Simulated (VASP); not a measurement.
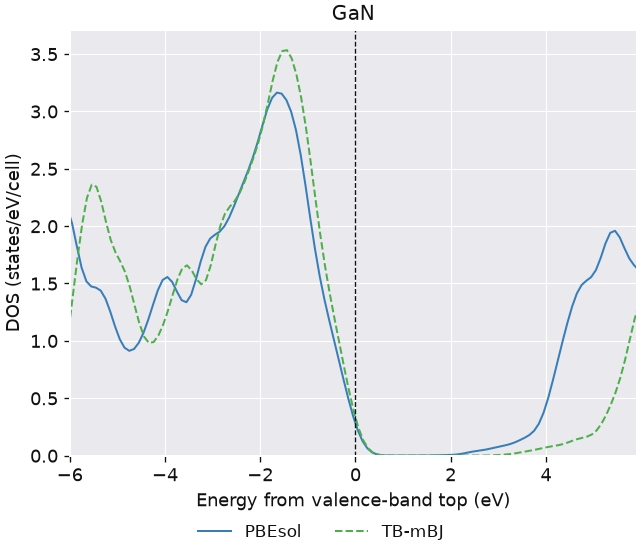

Total densities of states of wurtzite GaN, space group P6_3mc (No. 186), 4 atoms in the cell (a = 3.181 Å, c = 5.181 Å (hexagonal axes)), by two methods on the same cell. The DOS curves are built from the levels of the k mesh with Gaussians 0.55 eV wide, which also blur the band edges; ripples of that width can come from the mesh. Each is counted from its own valence-band top.

Q: How do the methods compare?

A: PBEsol gives a gap of 1.91 eV and TB-mBJ gives a gap of 3.13 eV. In the window shown, the tallest filled peak lies at −1.7 eV in PBEsol and −1.4 eV in TB-mBJ.

Settings. PBEsol: VASP PAW PBE potentials, release 64 (Ga_d, N), no spin polarisation, no spin-orbit coupling, 12×12×6 k mesh, 520 eV cutoff, Gaussian smearing of 0.02 eV (VASP). TB-mBJ: VASP PAW PBE potentials, release 64 (Ga_d, N), no spin polarisation, no spin-orbit coupling, 12×12×6 k mesh, 520 eV cutoff, Gaussian smearing of 0.02 eV (VASP 6.6.1).

Gaps are the smallest over all k points computed. The PAW data sets were made with another functional. The cell was derived from a database entry in an earlier step, so it needn't be the measured one. TB-mBJ: this is a model potential built to give gaps, with no total energy. LDA, GGA and most meta-GGA functionals understate gaps.

Wall times with 4 atoms in the input: PBEsol band structure, 3 min; TB-mBJ band structure, 12 min. They ran on one MPI rank of Intel Xeon Platinum 8559C (Emerald Rapids). Launch command: `mpirun -np 1 vasp_std > vasp.out`. Each time covers all that its run computed. The hosts were shared, so the times are rough.
